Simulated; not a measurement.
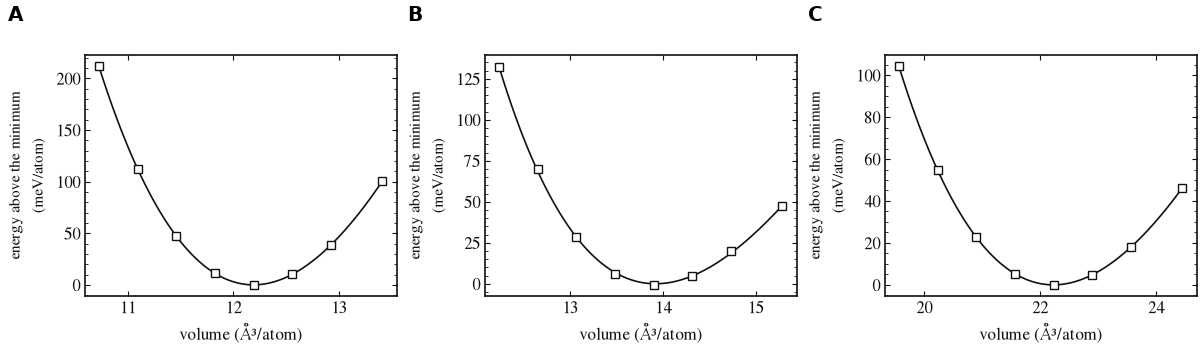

Each panel shows the energy above the minimum against volume for one of these solids: Nb₂O₅, C2/m (No. 12); Ta₄C₃, Pm-3m (No. 221); YIn₅Rh, P4/mmm (No. 123).

Computed with an electronic-structure code: third-order Birch-Murnaghan fit to density functional energies at scaled volumes of the given relaxed cell, shape and atoms relaxed at each volume; energies count from the fitted minimum; plane waves with PAW datasets, Γ-centred k mesh. Level: PBEsol, no spin polarisation.

Question: Which panel belongs to which solid?

Answer: A is Ta₄C₃ (energy above the minimum from 0.0 meV/atom to 211.7 meV/atom, V0 12.19 Å³/atom, B0 311 GPa); B is Nb₂O₅ (energy above the minimum from −0.7 meV/atom to 132.1 meV/atom, V0 13.92 Å³/atom, B0 147 GPa); C is YIn₅Rh (energy above the minimum from 0.0 meV/atom to 104.2 meV/atom, V0 22.23 Å³/atom, B0 80.7 GPa).

For Nb₂O₅, limits of the calculation: poor fit.

Run times: 24 of the runs behind this (inputs of 7 atoms) took 1.5 s to 2.4 min of wall time each (median 24 s), on 2 threads of various AMD EPYC and Intel Xeon processors. The hosts were shared with other jobs. The program was a development build.
